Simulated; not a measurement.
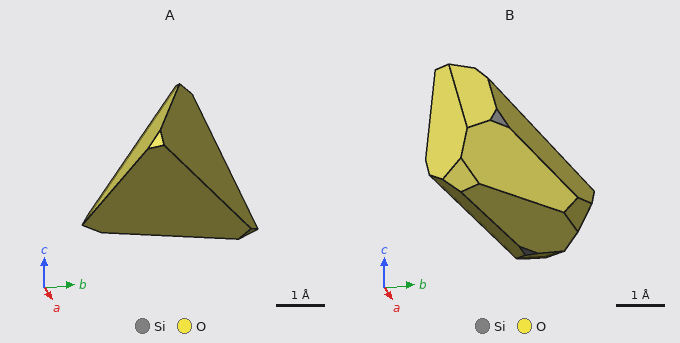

Computed Voronoi cells of the 2 sites of this structure, drawn to one scale and in one orientation; each face has the colour of the neighbour behind it.

SiO2, space group I-42d (No. 122), a = 5.026 Å, b = 5.026 Å, c = 7.372 Å, α = 90.00°, β = 90.00°, γ = 90.00°

| site | Wyckoff | x | y | z |
| --- | --- | --- | --- | --- |
| Si | 4a | 0.0000 | 0.0000 | 0.0000 |
| O | 8d | 0.0925 | 0.2500 | 0.1250 |

Origin: the end point of a relaxation with DFT PBE, scalar-relativistic, plane waves, PAW.

Which cell belongs to which site?

Answer. A is Si (4 faces above 1 % of the solid angle, 7.4 Å³, facing only O); B is O (14 faces above 1 % of the solid angle, 19.6 Å³, facing O 50 %, Si 50 %).

A run of the PBE cell relaxation behind this (6 atoms in its input) needed 15 s on 4 threads of Arm Neoverse V1, with a peak memory of 0.38 GiB. The host was shared, so the time is rough. The program was a development build.
